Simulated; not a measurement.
Al$_{9}$Ga$_{8}$N$_{15}$ (cell with a defect)

The calculation's input:

```
crystal:
  lattice:
    - [-6.3365469572, 0.0, -4.4631407452]
    - [6.3365469572, 0.0, -4.4631407452]
    - [0.0, -6.3365469572, 4.4631407452]
  atoms:
    - { symbol: Al, position: [1.0, 0.75, 0.25] }
    - { symbol: Al, position: [0.25, 0.0, 0.75] }
    - { symbol: Al, position: [0.25, 0.5, 0.25] }
    - { symbol: Al, position: [0.75, 0.0, 0.25] }
    - { symbol: Al, position: [1.0, 0.25, 0.75] }
    - { symbol: Al, position: [0.5, 0.75, 0.75] }
    - { symbol: Al, position: [0.5, 0.25, 0.25] }
    - { symbol: Al, position: [0.75, 0.5, 0.75] }
    - { symbol: Ga, position: [0.75, 0.75, 0.5] }
    - { symbol: Ga, position: [0.0, 0.0, 0.0] }
    - { symbol: Ga, position: [0.0, 0.5, 0.5] }
    - { symbol: Ga, position: [0.5, 0.0, 0.5] }
    - { symbol: Ga, position: [0.75, 0.25, 0.0] }
    - { symbol: Ga, position: [0.25, 0.75, 0.0] }
    - { symbol: Ga, position: [0.25, 0.25, 0.5] }
    - { symbol: Ga, position: [0.5, 0.5, 0.0] }
    - { symbol: Al, position: [0.0058625417, 0.7558625417, 0.5] }
    - { symbol: "N", position: [0.2558625417, 0.0058625417, 0.0] }
    - { symbol: "N", position: [0.2558625417, 0.5058625417, 0.5] }
    - { symbol: "N", position: [0.7558625417, 0.0058625417, 0.5] }
    - { symbol: "N", position: [0.0058625417, 0.2558625417, 0.0] }
    - { symbol: "N", position: [0.5058625417, 0.7558625417, 0.0] }
    - { symbol: "N", position: [0.5058625417, 0.2558625417, 0.5] }
    - { symbol: "N", position: [0.7558625417, 0.5058625417, 0.0] }
    - { symbol: "N", position: [0.9941374583, 0.9941374583, 0.25] }
    - { symbol: "N", position: [0.2441374583, 0.2441374583, 0.75] }
    - { symbol: "N", position: [0.2441374583, 0.7441374583, 0.25] }
    - { symbol: "N", position: [0.7441374583, 0.2441374583, 0.25] }
    - { symbol: "N", position: [0.9941374583, 0.4941374583, 0.75] }
    - { symbol: "N", position: [0.4941374583, 0.9941374583, 0.75] }
    - { symbol: "N", position: [0.4941374583, 0.4941374583, 0.25] }
    - { symbol: "N", position: [0.7441374583, 0.7441374583, 0.75] }
  host:
    lattice:
      - [3.1682734786, 0.0, 0.0]
      - [0.0, 3.1682734786, 0.0]
      - [0.0, 0.0, 4.4631407452]
    atoms:
      - { symbol: Al, position: [0.5, 0.5, 0.5] }
      - { symbol: Ga, position: [0.0, 0.0, 0.0] }
      - { symbol: "N", position: [0.5, 0.0, 0.7382749166] }
      - { symbol: "N", position: [0.0, 0.5, 0.2617250834] }
basis:
  ecutwfc: 420
  xc_grid: 2
kpoints:
  mp_grid: { grid: [2, 2, 2], shift: [0.5, 0.5, 0.5] }
hamiltonian:
  xc: pbe
scf:
  occupations: { method: gaussian, width: 0.01 }
output:
  forces: true
  stress: false
  eigenvalues: true
  charged_corrections:
    defect_position: [0.00586254, 0.75586254, 0.5]
    epsilon: [[9.6244, 0.0, 0.0], [0.0, 9.6244, 0.0], [0.0, 0.0, 9.6691]]
  write_density: true
  write_potential: true
  elf: true
  volumetric_format: npy
relax:
  adjacent_minimum: "off"
  f_tol: 0.025
  max_steps: 45
```

Command:

```sh
dft run input.yaml --threads 4 --pin off --max-ram 6144MiB --backend cpu --events-out ev --progress --plain --runs-dir out
```

The fields are those of the relaxed geometry.

Theory: DFT PBE, scalar-relativistic, plane waves, PAW.

What will maps of the valence pseudo-density and electron localisation function show?

Answer. Al–N (1.85 Å): ρ at the midpoint is about 0.75 e/Å³; the ELF peaks at about 0.90 between the atoms (a shared but strongly polarised pair).
Ga–N (1.92 Å): ρ at the midpoint is about 0.78 e/Å³; the ELF peaks at about 0.85 in the valence shell of N, 0.6 Å from its nucleus, and is about 0.50 at the midpoint.
Al–Al (2.36 Å): ρ at the midpoint is about 0.34 e/Å³; the ELF peaks at about 0.90 between the atoms, as expected for a covalent bond.
Al–N (1.87 Å): ρ is about 0.71 e/Å³ halfway; the ELF peaks at about 0.90 between the atoms, as expected for a polar covalent bond.

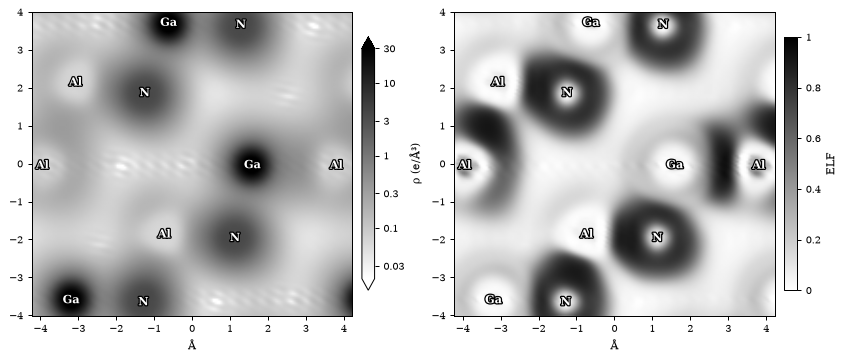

Computed valence pseudo-density and electron localisation function on the (011̄) plane of the calculation cell, in this order. 

In a PAW calculation such maps are meaningful between the atoms, not at the nuclei.

A run of the PBE relaxation behind this (32 atoms in its input) took 91 s of wall time on 4 threads of Arm Neoverse V1, with a peak memory of 0.91 GiB. The machine was shared, so the time is rough. The program was a development build.
